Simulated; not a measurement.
Input structure:

```cif
data_structure
_symmetry_space_group_name_H-M 'P 1'
_symmetry_Int_Tables_number 1
_cell_length_a 8.5720
_cell_length_b 8.5720
_cell_length_c 8.5720
_cell_angle_alpha 90.000
_cell_angle_beta 90.000
_cell_angle_gamma 90.000
_cell_volume 629.86
loop_
_atom_site_label
_atom_site_type_symbol
_atom_site_fract_x
_atom_site_fract_y
_atom_site_fract_z
_atom_site_occupancy
Cs1 Cs 0.00000 0.00000 0.00000 1
Cs2 Cs 0.98932 0.98954 0.50038 1
Cs3 Cs 0.00194 0.49127 0.00469 1
Cs4 Cs 0.99791 0.49242 0.50434 1
Cs5 Cs 0.49712 0.99478 0.00642 1
Cs6 Cs 0.49984 0.99612 0.50466 1
Cs7 Cs 0.49352 0.49369 0.00496 1
Cs8 Cs 0.49982 0.49394 0.50258 1
Br1 Br 0.25361 0.74738 0.74735 1
Br2 Br 0.24208 0.74569 0.25441 1
Br3 Br 0.24509 0.23628 0.75966 1
Br4 Br 0.24945 0.24314 0.24720 1
Br5 Br 0.75038 0.73739 0.75771 1
Br6 Br 0.74928 0.73943 0.24911 1
Br7 Br 0.75146 0.24427 0.75255 1
Br8 Br 0.74993 0.23613 0.25405 1
```

Q: Describe what this structure looks like.

A: The formula is CsBr. Space group: P1, with no symmetry beyond the lattice. It is a distorted form of a primitive cubic structure, space group Pm-3m (No. 221) within 0.25 Å: caesium chloride (CsCl, B2) type. Cell content: 8 Cs, 8 Br, that is 8 formula units. Around each Cs lie eight Br in a cubic arrangement at 3.57 to 3.81 Å. Br is linked to eight Cs in a distorted cubic arrangement at 3.57 to 3.81 Å. The bonds build a three-dimensional framework.

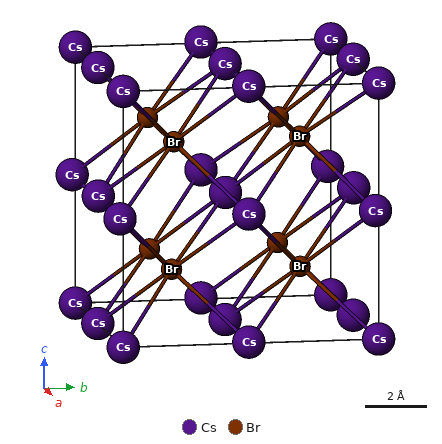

A ball-and-stick rendering, viewed slightly off an axis. The frame is the unit cell; atoms at its boundary are shown with their periodic copies.

It goes back to a structure as deposited in the Crystallography Open Database. The cell is a frame of a molecular-dynamics run on it. It was run through an electronic-structure code as a DFT input.
